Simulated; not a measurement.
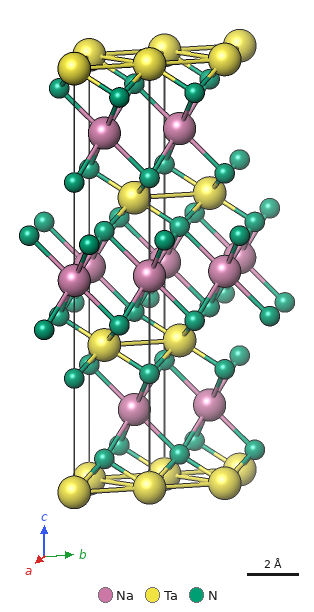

Reference structure: a symmetric starting cell of NaTaN$_{2}$. A ball-and-stick model of the conventional cell (3 times the calculation's cell), repeated 1 × 2 × 1 with one cell outlined, seen slightly off an axis. Lengths and directions refer to the drawn axes.

The calculation used an electronic-structure code, DFT PBE, scalar-relativistic, plane waves, PAW. Settings: plane-wave cutoff 420 eV; k-point mesh 12 × 12 × 12; occupations gaussian; smearing width 0.02 eV; no spin polarisation.

Change: A single atom, N, is moved by 0.09 Å along +c. No relaxation follows. The starting cell wasn't computed here and needn't be at equilibrium, so the pressure needn't be due to the change alone.

What is the effect?

The pressure is 7.7 GPa (not all of it need come from the change, since the unchanged cell can be under pressure at this level too). The principal stresses (compression positive) are 8.7 GPa along c and 7.2 GPa across it. The largest force is 1.7 eV/Å, on an N atom. The forces mostly point back along the displacements (cosine −0.81). Among the bonded contacts that change: N–Na 2.497 → 2.497 to 2.560 Å, N–Ta 2.108 → 2.063 to 2.108 Å. The space group (tolerance 0.01 Å) goes from R-3m (No. 166) to R3m (No. 160).

The changed structure in the same view:

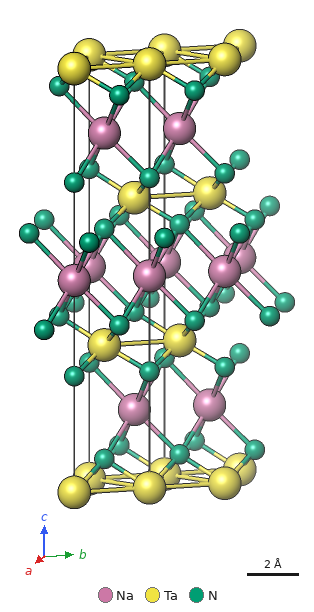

Timing: the PBE single point behind this (4 atoms in its input) needed 13 s on one thread (processor not recorded). The program was a development build.
